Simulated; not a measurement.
Sr$_{2}$MnO$_{4}$

Input

```
crystal:
  lattice:
    - [-1.8935, 1.8935, 6.248]
    - [1.8935, -1.8935, 6.248]
    - [1.8935, 1.8935, -6.248]
  atoms:
    - { symbol: Sr, position: [0.356, 0.356, 0.0] }
    - { symbol: Sr, position: [0.644, 0.644, 0.0] }
    - { symbol: Mn, position: [0.0, 0.0, 0.0], spin: 2.57 }
    - { symbol: O, position: [0.5, 0.0, 0.5] }
    - { symbol: O, position: [0.0, 0.5, 0.5] }
    - { symbol: O, position: [0.157, 0.157, 0.0] }
    - { symbol: O, position: [0.843, 0.843, 0.0] }
basis:
  ecutwfc: 420
kpoints:
  mp_grid: { grid: [14, 14, 14] }
hamiltonian:
  xc: pbe
scf:
  occupations: { method: gaussian, width: 0.1 }
output:
  forces: true
  stress: true
  eigenvalues: true
  populations: true
  write_density: true
  write_potential: true
  elf: true
  volumetric_format: npy
magnetization:
  spin_polarized: true
relax:
  adjacent_minimum: "off"
  f_tol: 0.005
  max_steps: 80
  cell: { stress_tol: 0.05 }
```

Run with:

```sh
dft run input.yaml --threads 2 --pin off --max-ram 5120MiB --backend cpu --events-out ev --progress --plain --runs-dir out
```

Below, planes, directions and counts refer to the conventional cell (a = 3.83 Å, b = 3.83 Å, c = 12.53 Å, α = 90.00°, β = 90.00°, γ = 90.00°).

The fields are those of the relaxed geometry.

Space group I4/mmm; spin-polarised.

The calculation used DFT PBE, scalar-relativistic, plane waves, PAW.

The density is the valence pseudo-density of a PAW calculation; it isn't the true density close to the nuclei.

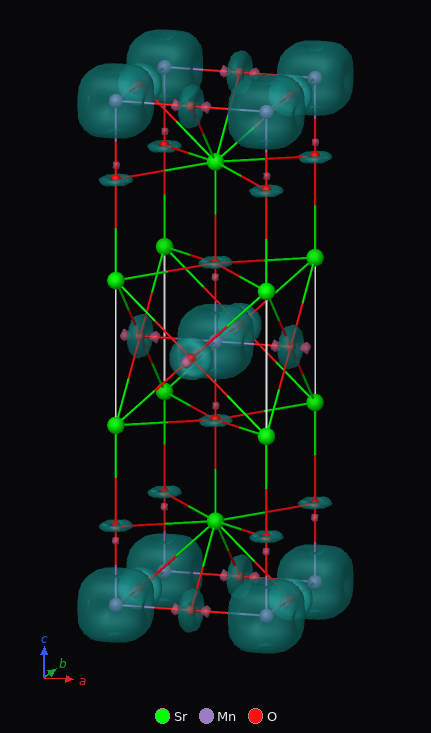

Figure 1. Isosurfaces of the magnetisation density (up minus down) at +0.1 (teal) and −0.1 e/Å³ (pink), seen slightly off an axis. Sticks mark near contacts.

Q: Describe the spin distribution.

A: The largest spin moments sit on Mn: +2.4 μB (×2) in one cell of 14 atoms, with smaller moments on O (up to +0.07 μB): parallel main moments, as the calculation's own cell holds one site of this kind. The cell of the calculation (7 atoms) carries 3.0 μB of net spin moment.

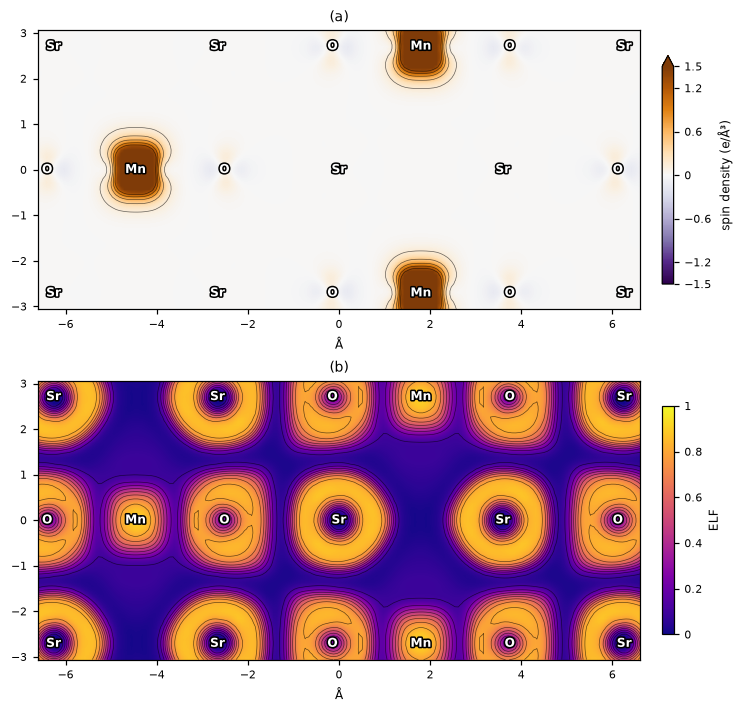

Figure 2. (a) spin density (up minus down); (b) electron localisation function on the (11̄0) plane of the conventional cell.

Q: Read the bonding off the picture.

A:
- Atoms in the plane: Sr, Mn and O.
- Sr–O (2.52 Å): the ELF is about 0.10 at the midpoint (no shared electron pair shows on this line).
- Sr–O (2.71 Å): the ELF is about 0.05 at the midpoint (no shared electron pair shows on this line).
- The features right at Sr and Mn lie inside the PAW spheres, where the map follows smoothed inner orbitals and isn't to be read closely.

Q: Metal or insulator at this level of theory?

A: It has no gap at the Fermi level in this calculation; for some compounds with open d or f shells that is a failure of the functional, or of the magnetic order tried, and not a property.

A run of the PBE cell relaxation behind this (7 atoms in its input) needed 11 min of wall time on 2 threads of Arm Neoverse V2, with a peak memory of 1.3 GiB. The host was shared with other jobs. The program was a development build.
